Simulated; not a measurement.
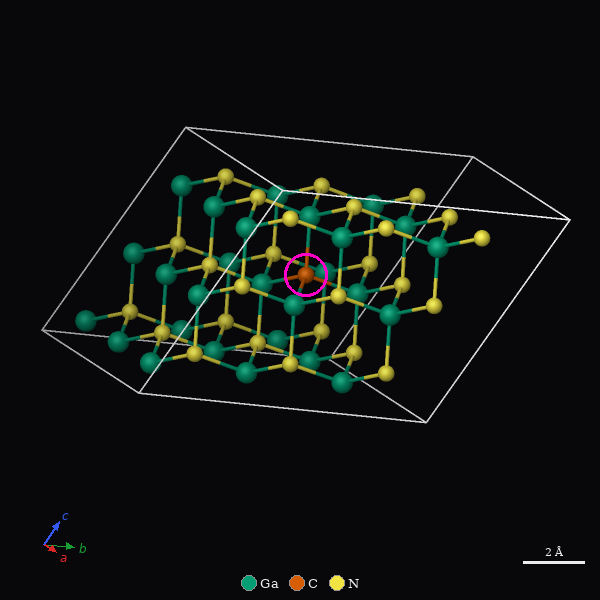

Ball-and-stick model, viewed from a general direction. The supercell is outlined; an atom on or near a face, edge or corner is repeated at each equivalent position. The host is GaN, in a cell of 54 sites, and the cell is neutral. A ring marks the defect's site.

Q: Where does the cell differ from the host, and how?

A: Carbon on a nitrogen site (a substitutional impurity). It is bonded to four Ga in a tetrahedral arrangement at about 2.0 Å.

Method used: DFT PBE, scalar-relativistic, plane waves, PAW. It ran with a kinetic-energy cutoff of 420 eV, 1×1×1 k-mesh, Gaussian smearing of 0.01 eV, collinear spins.

Q: Does the defective cell carry a moment?

A: Yes, a net moment of 1.0 μB per cell in this solution.

The atoms were relaxed in the host's cell with the program, DFT PBE, scalar-relativistic, plane waves, PAW.

The PBE relaxation behind this (54 atoms in its input) took 39 s (wall time) on 4 threads of Arm Neoverse V2, with a peak memory of 1.4 GiB. The machine was shared, and the program was a development build.
